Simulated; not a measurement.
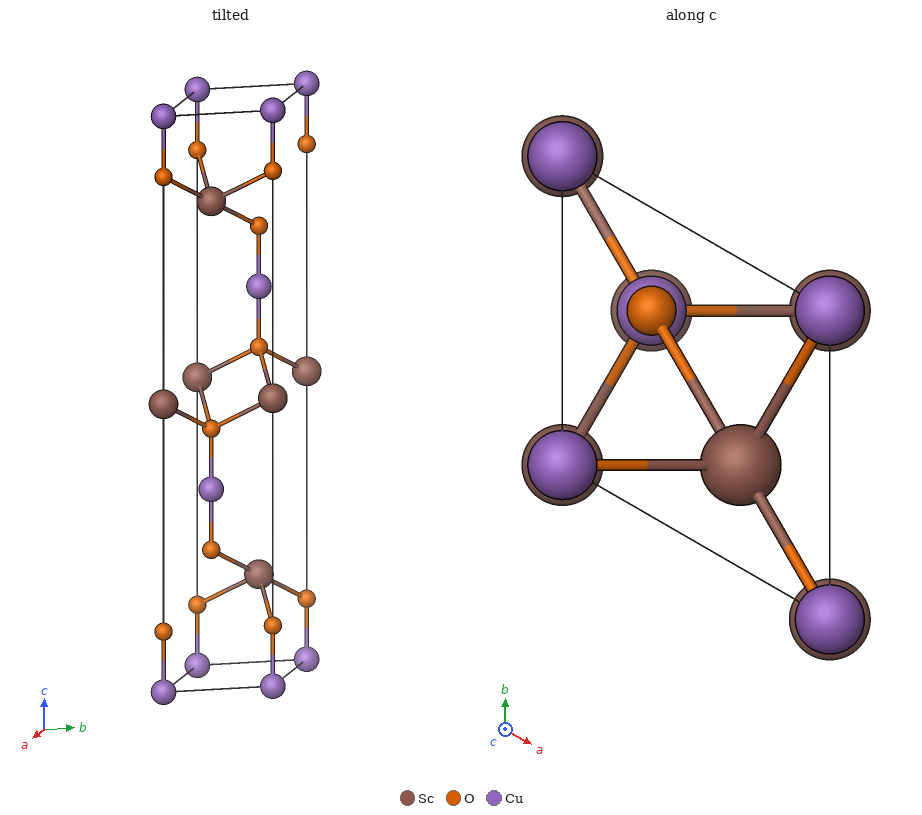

Ball-and-stick representation of a periodic structure, projected slightly off an axis and along the c axis. The frame is the conventional unit cell; atoms at its boundary are shown with their periodic copies. Cell: a = 3.25 Å, b = 3.25 Å, c = 17.27 Å, α = 90.00°, β = 90.00°, γ = 120.00°.

Origin: a structure as deposited in the Crystallography Open Database, scaled to 103.3 % of the listed volume; unrelaxed. It went into a calculation with the program.

**Characterise what is shown.**

This is ScCuO2. The symmetry is that of R-3m (No. 166), on a rhombohedral (trigonal R) lattice. The structure is of the kind named delafossite (3R) type. With Z = 3, the cell contains 3 Sc, 3 Cu, 6 O. The Sc atoms are each bonded to six O in a distorted octahedral arrangement at about 2.2 Å. About every O there are three Sc and one Cu in a distorted tetrahedral arrangement (about 2.2 Å to Sc, 1.8 Å to Cu). The coordination shell of Cu holds two O in a linear arrangement at about 1.8 Å. The bonds build a three-dimensional framework.

All computed values are from DFT, PAW plane waves, r2SCAN. Settings: a plane-wave cutoff of 500 eV, k-points about 0.32 Å⁻¹ apart, Fermi-Dirac smearing of 0.033 eV, no spin polarisation.

**What is the band gap, if any?**

A semiconductor at this level, with a gap of 2.33 eV on the k-mesh.

**How are the electrons shared out in a Bader analysis?**

Sc +2.10 e; Cu +0.59 e; O -1.35 e.

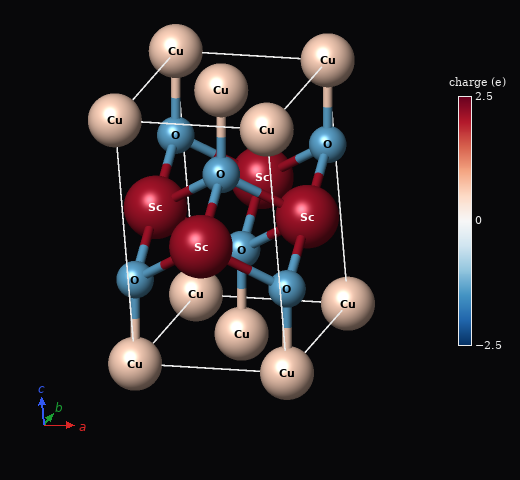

The atoms coloured by those charges. The run's cell of 8 atoms is drawn in a reduced setting, so axes and origin can differ from the first picture.

**Is this an equilibrium geometry for the method given?**

No. The largest force is 0.81 eV/Å, on O. The pressure is -5.4 GPa, so the cell would contract.

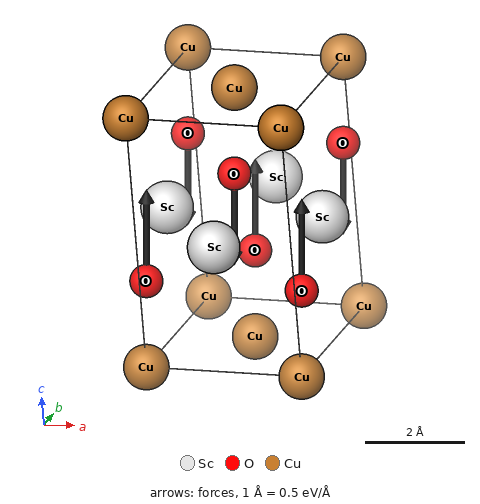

The forces as arrows. The run's cell of 8 atoms is drawn in a reduced setting, so axes and origin can differ from the first picture.

The run behind this (8 atoms in its input) needed 3.8 min of wall time on one thread (processor not recorded). The program was a development build.
